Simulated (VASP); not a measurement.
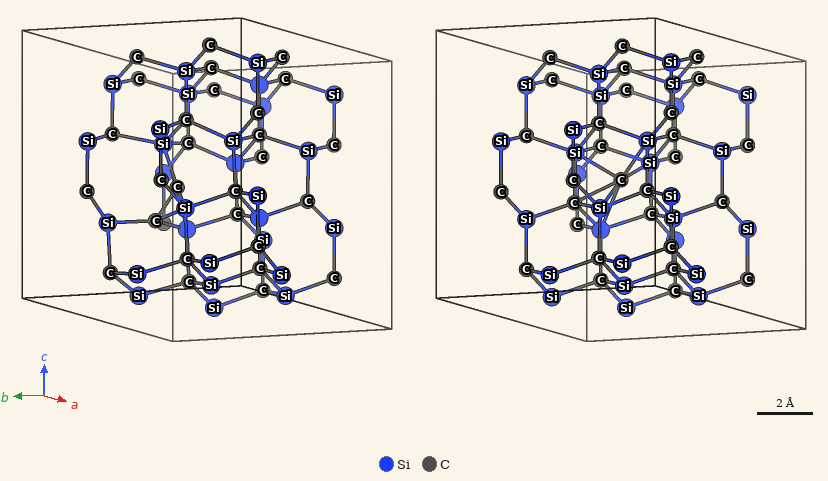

Two geometries of a defect cell of composition Si₂₈C₂₉, drawn at one scale. One is the start of a relaxation, the other its converged end. The picture is a ball-and-stick view of the cell of the calculation (origin shifted), seen from a free direction.

Theory: VASP, Kohn-Sham DFT of a periodic cell, PBE, VASP PAW PBE potentials, recommended. Set-up: plane-wave cutoff 450 eV; k-point mesh 2 × 2 × 2; occupations gaussian; smearing width 0.01 eV; no spin polarisation.

> Which one is relaxed?

The left one is the relaxed one. The run lets the atoms move in a fixed cell. The energy falls by 4.502 eV per cell of the calculation in 66 geometry steps. The largest force component goes from 2.7 to 0.014 eV/Å. The largest move is that of a C atom, 1.12 Å roughly along [−1 3 −1]. By element the largest moves are C 1.12 Å, Si 0.33 Å. The cell stays as it was. Among the contacts that change: C–Si 1.886 → 2.914 Å, C–Si 2.090 → 2.911 Å, C–Si 2.401 → 3.217 Å, C–C 2.016 → 2.755 Å. Near contacts open, among them: C–Si (1.89 → 2.91 Å), C–Si (2.09 → 2.91 Å), C–Si (2.17 → 2.90 Å). Bond angles that change, for instance: Si–C–C 58.3° → 130.6°, C–Si–C 167.6° → 119.3°, Si–C–C 172.4° → 124.2°.

Limits of the set-up: the periodic images lie only 8.2 Å apart, so the values are limited by the cell's size.

Timing: the PBE relaxation behind this (57 atoms in its input) needed 61 min of wall time on 8 MPI ranks of Intel Xeon Platinum 8259CL (Skylake/Cascade Lake). Launch command: `mpirun -np 8 vasp_std > vasp.out`. The host was shared with other jobs.
